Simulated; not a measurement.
# SrTiO3: 8 runs along one coordinate

System: SrTiO3 (Ibam, 10 atoms in the cell).
Method: DFT PBE, scalar-relativistic, plane waves, PAW, no spin polarisation.

The 8 runs differ only in the geometry, by a strain of the cell at fixed fractional positions. Against run 5, the strain is εyy = η. The structure derives from an entry of the Crystallography Open Database.

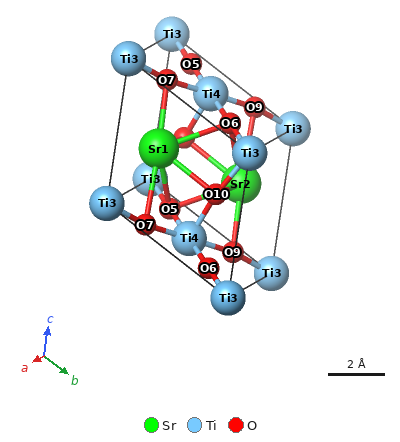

Figure 1. The structure of run 5 (ball-and-stick view of the cell of the calculation, seen slightly off an axis; atoms are numbered from 1 in the order of the input). An atom can appear more than once, as a periodic image.

## Input of run 5
```yaml
crystal:
  lattice:
    - [-2.7777137596, 2.7916023284, 3.9464442078]
    - [2.7777137596, -2.7916023284, 3.9464442078]
    - [2.7777137596, 2.7916023284, -3.9464442078]
  atoms:
    - { symbol: Sr, position: [0.75, 0.25, 0.5] }
    - { symbol: Sr, position: [0.25, 0.75, 0.5] }
    - { symbol: Ti, position: [0.0, 0.0, 0.0] }
    - { symbol: Ti, position: [0.5, 0.5, 0.0] }
    - { symbol: O, position: [0.25, 0.25, 0.0] }
    - { symbol: O, position: [0.75, 0.75, 0.0] }
    - { symbol: O, position: [0.7281949606, 0.2281949606, 0.9563899212] }
    - { symbol: O, position: [0.2281949606, 0.2718050394, 0.5] }
    - { symbol: O, position: [0.2718050394, 0.7718050394, 0.0436100788] }
    - { symbol: O, position: [0.7718050394, 0.7281949606, 0.5] }
basis:
  ecutwfc: 420
kpoints:
  mp_grid: { grid: [8, 8, 8] }
hamiltonian:
  xc: pbe
scf:
  occupations: { method: gaussian, width: 0.05 }
output:
  forces: true
  stress: true
  eigenvalues: true
```

Command:
```bash
dft run input.yaml --threads 2 --pin off --max-ram 5120MiB --backend cpu --events-out ev --progress --plain --runs-dir out
```

Run 7 differs from it as follows:
```diff
-    - [-2.7777137596, 2.7916023284, 3.9464442078]
-    - [2.7777137596, -2.7916023284, 3.9464442078]
-    - [2.7777137596, 2.7916023284, -3.9464442078]
+    - [-2.7777137596, 2.819379466, 3.9464442078]
+    - [2.7777137596, -2.819379466, 3.9464442078]
+    - [2.7777137596, 2.819379466, -3.9464442078]
```

## Results, with one run withheld

```csv
run,strain parameter η (%),"free energy per atom, from the lowest run given (meV)",pressure (GPa),gap on the mesh (eV)
1,−2.4876,4.66,3.62,1.94
2,−1.9900,2.46,2.67,1.93
3,−1.4925,0.91,1.75,1.93
4,−0.9950,0.00,0.85,1.93
5,0.0000,0.00,−0.84,1.91
6,0.4975,0.88,−1.65,1.89
7,0.9950,?,?,?
8,1.4925,4.29,−3.18,1.85
```

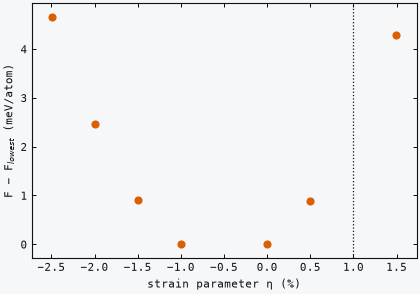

Figure 2. Free energy per atom of the runs given; the dotted line marks run 7.

Estimate the energy of run 7 from the others.

A cubic polynomial in the coordinate, fitted to the 7 runs given, misses them by under 0.01 meV per atom. With x = η + 0.7107, it reads F = −0.24505 − 0.5084 x + 1.2218 x² − 0.025742 x³ (meV per atom). At run 7 it gives 2.31 meV per atom, and the run itself gives 2.31. The fit has its minimum at η = −0.5013 %. The gap on the mesh goes, without turning, from 1.94 eV in run 1 to 1.85 eV in run 8; run 7 has 1.87 eV. These are gaps of this functional on this mesh, which can miss the band edges; they aren't the measured gap.

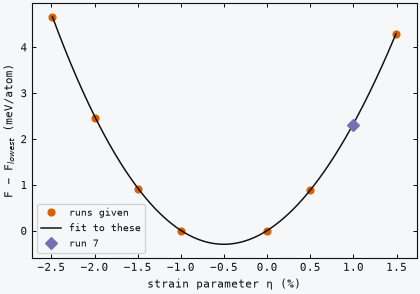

Figure 3. The fit and the withheld run.

## Output, shortened to warnings, some set-up lines, iterations and results (run 7)
```
Basis set: ecut = 420 eV, 2429 PW (Γ), exchange–correlation on 80×80×80 points (8 copies of the dense FFT grid, shifted against one another)
Symmetry: 8 space group operations
k-points: 95 of 512
Initial density: superposition of atomic densities (neutral atoms: chi_scale 0, normalization atom), corrected by the library's trained network
[...]
SCF iter   1: F=—  HF=-15508.955953 eV  |F-HF|=—  |Δ(HF+E_count)|=         —  Δρ=1.89e-3  dr2=3.08e-3  ethr=1.77e-3  ⟨swp⟩=8.6  Hψ=22488  notcnv=0  defer=14
SCF iter   2: F=—  HF=-15508.957522 eV  |F-HF|=—  |Δ(HF+E_count)|=   1.57e-3  Δρ=7.96e-4  dr2=3.16e-4  ethr=3.85e-6  ⟨swp⟩=3.0  Hψ=8603  notcnv=0  defer=69
SCF iter   3: F=—  HF=-15508.957826 eV  |F-HF|=—  |Δ(HF+E_count)|=   3.03e-4  Δρ=1.91e-4  dr2=3.43e-5  ethr=3.95e-7  ⟨swp⟩=2.5  Hψ=7056  notcnv=0  defer=17
SCF iter   4: F=—  HF=-15508.957826 eV  |F-HF|=—  |Δ(HF+E_count)|=   4.95e-7  Δρ=3.90e-5  dr2=2.68e-6  ethr=4.29e-8  ⟨swp⟩=2.1  Hψ=5683  notcnv=0  defer=17
SCF iter   5: F=—  HF=-15508.957826 eV  |F-HF|=—  |Δ(HF+E_count)|=   4.49e-8  Δρ=1.01e-5  dr2=1.76e-7  ethr=3.35e-9  ⟨swp⟩=2.3  Hψ=6453  notcnv=0  defer=17
SCF iter   6: F=-15508.957826 eV  HF=-15508.957826 eV  |F-HF|=1.36e-8  |Δ(HF+E_count)|=   2.28e-8  Δρ=3.16e-6  dr2=2.01e-8  ethr=1.25e-10  ⟨swp⟩=10.2  Hψ=20451  notcnv=0
SCF 1 converged in 6 iterations: F = -15508.957826 eV  dr2 = 2.01e-8
SCF converged after 6 iterations
Free energy (F): -15508.957826 eV
Harris-Foulkes:  -15508.957826 eV  (|F-HF|=1.36e-8)
Internal energy: -15508.957826 eV  (E = F + TS)
E sigma→0 (E₀):  -15508.957826 eV
Fermi energy:    10.329855 eV
--- Per-component energies (eV) ---
  E_band       = -451.914287
  E_kinetic    = 2088.293398
  E_local      = -4848.822321  (includes V_loc(G=0)·N_el)
  E_nonlocal   = 695.585154
  E_hartree    = 1691.042001
  E_xc         = -991.081168
  E_vxc        = -1141.946768  (∫ρ·V_xc dr)
  E_paw        = -8426.284540  (= ΣΔE_a)
  E_vpaw       = -627.118792  (= ΣTr[D̂ρ^β])
  E_aug_tail   = 0.014983  (compensation charges beyond the density's cutoff)
  E_ewald      = -5717.705333
  E_smearing   = -0.000000  (= −TS)
  E_closure    = -0.000000  (closes the sum)
  Σ components = -15508.957826   (vs F -15508.957826, Δ=0.00e0)
--- Forces (eV/Å), atoms counted from 1 ---
  atom   1  Sr     0.00000000     0.00000000     0.00000000
  atom   2  Sr    -0.00000000     0.00000000     0.00000000
  atom   3  Ti     0.00000000     0.00000000     0.00000000
  atom   4  Ti     0.00000000     0.00000000     0.00000000
  atom   5  O     -0.00000000     0.00000000     0.00000000
  atom   6  O      0.00000000     0.00000000     0.00000000
  atom   7  O      0.01341475     0.01299191     0.00000000
  atom   8  O     -0.01341475     0.01299191     0.00000000
  atom   9  O     -0.01341475    -0.01299191     0.00000000
  atom  10  O      0.01341475    -0.01299191     0.00000000
  max |Σ_I F_I| component: 3.47e-18 eV/Å
--- Stress (GPa, compression-positive) ---
       -1.336448       0.000000       0.000000
        0.000000      -4.492001       0.000000
        0.000000       0.000000      -1.458937
  P = ⅓ Tr σ = -2.4291 GPa (-24.291 kbar)
```

Time and hardware: 8 timed runs behind this (PBE single point; inputs of 10 atoms) took 32 to 42 s of wall time each (median 38 s), on 2 threads of Intel Xeon at 2.5 GHz (Skylake/Cascade Lake). The hosts were shared, and the program was a development build.
